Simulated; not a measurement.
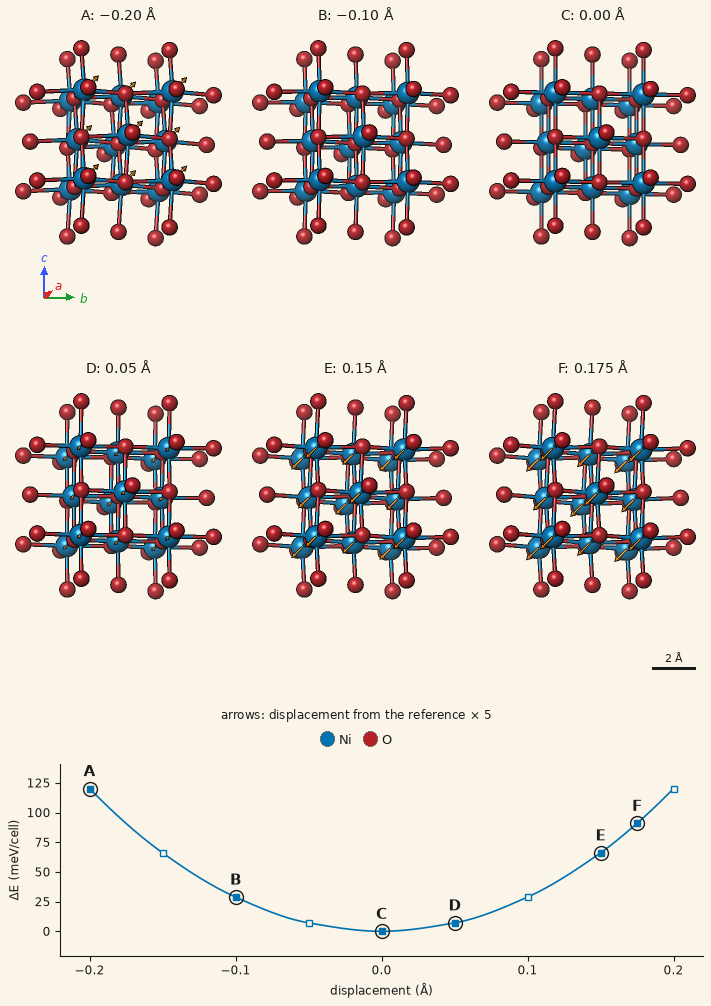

A crystal of NiO (Fm-3m): the whole Ni sublattice is shifted rigidly, towards the nearest copy of atom 1 (Ni) at 2.987 Å, all else fixed. The lettered frames are marked on the plot. Hollow markers are points alike by symmetry, not computed again. Style: ball-and-stick. Shown: the conventional cell (4 times the calculation's cell), along the a axis, with a slight tilt. Orange arrows: displacements from the reference. Lengths and directions refer to the drawn axes.

Computed with an electronic-structure code, DFT r2SCAN+U, scalar-relativistic, plane waves, PAW. Set-up: plane-wave cutoff 500 eV; k-point mesh 10 × 10 × 10; occupations gaussian; smearing width 0.05 eV; U Ni 6.2 eV; collinear spin. Energies (free energies at the smearing named) are counted from the relaxed crystal.

Q: Read off the main features of the energy profile.

A: The lowest computed point lies at the displacement 0.00 Å (0.0 meV/cell). The end points stand at 120.3 meV/cell (−0.20 Å) and 120.3 meV/cell (0.20 Å). A fit over the points gives a curvature at zero of about 5.8 eV/Å² per cell. The well is symmetric. At the highest point the shortest interatomic distance is 1.98 Å, against 2.11 Å in the reference. The distortion takes the space group from Fm-3m to Imm2.

The computed points:

```tsv
displacement (Å)	ΔE (meV/cell)
−0.200	120.3
−0.150	66.1
−0.100	28.9
−0.050	7.1
0.000	0.0
0.050	7.1
0.100	28.9
0.150	66.1
0.175	91.0
0.200	120.3
```

Points that are alike by symmetry were computed once.

Time and hardware: 6 of the runs behind this (r2SCAN+U single point; inputs of 2 atoms) needed 83 s to 4.5 min of wall time each (median 4 min), on one thread of Intel Xeon at 2.5 GHz (Skylake/Cascade Lake). Launch command: `dft run input.yaml --threads 1 --pin off --max-ram 2560MiB --backend cpu --events-out ev --progress --plain --runs-dir out`. The hosts were shared with other jobs. The program was a development build.
